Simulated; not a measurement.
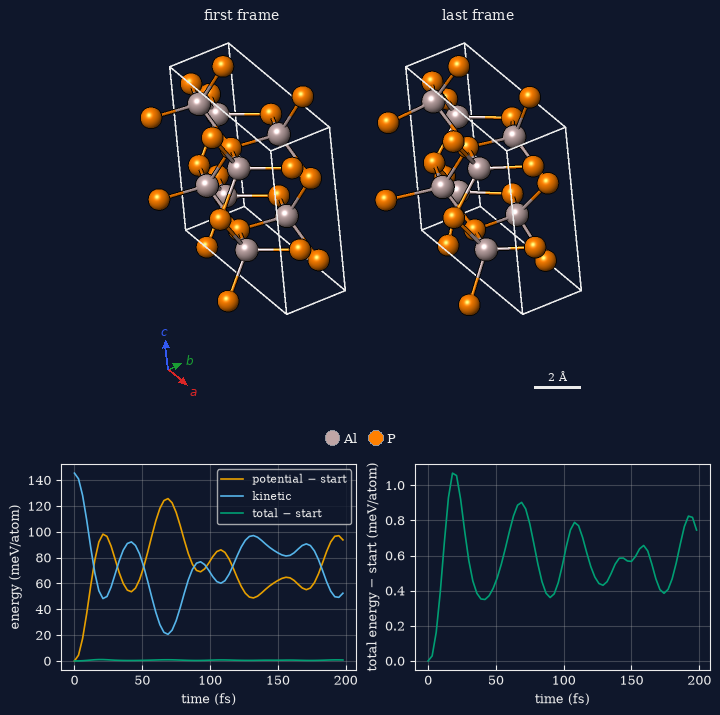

Molecular dynamics of a 16-atom cell of AlP (set up in P6_3mc), 198 fs long. A ball-and-stick model of the simulation cell, seen slightly off an axis. Bonds to atoms that aren't drawn are left out.

Theory: DFT PBE, scalar-relativistic, plane waves, PAW. Set-up: plane-wave cutoff 420 eV; k-point mesh 2 × 2 × 2; Fermi-Dirac smearing 0.103 eV; volume 1.04 times that of the reference cell; constant energy (NVE); velocities drawn for 1200 K; time step 3 fs.

Is this trajectory numerically sound?

Answer. The total energy stays between 0 and 1.1 meV per atom of its start. A straight-line fit has a slope that amounts to +0.061 meV per atom over 198 fs (under 0.1 % of the mean kinetic energy), and the ripple about it is 0.9 % of the kinetic energy's fluctuation. With a drift under 2 % and a ripple under 7 %, the integration is accurate. The mean temperature in the second half is 640 K (standard deviation 118 K). The first frame carries almost no forces, so kinetic energy first flows into potential energy: the temperature drops from 1200 to 399 K within 21 fs, and without a thermostat its mean stays below the start. The potential energy in the second half lies on average 68.4 meV per atom above the first frame. The mean pressure there is −1.0 GPa.

The run took of the order of 4 core-minutes on a shared host.
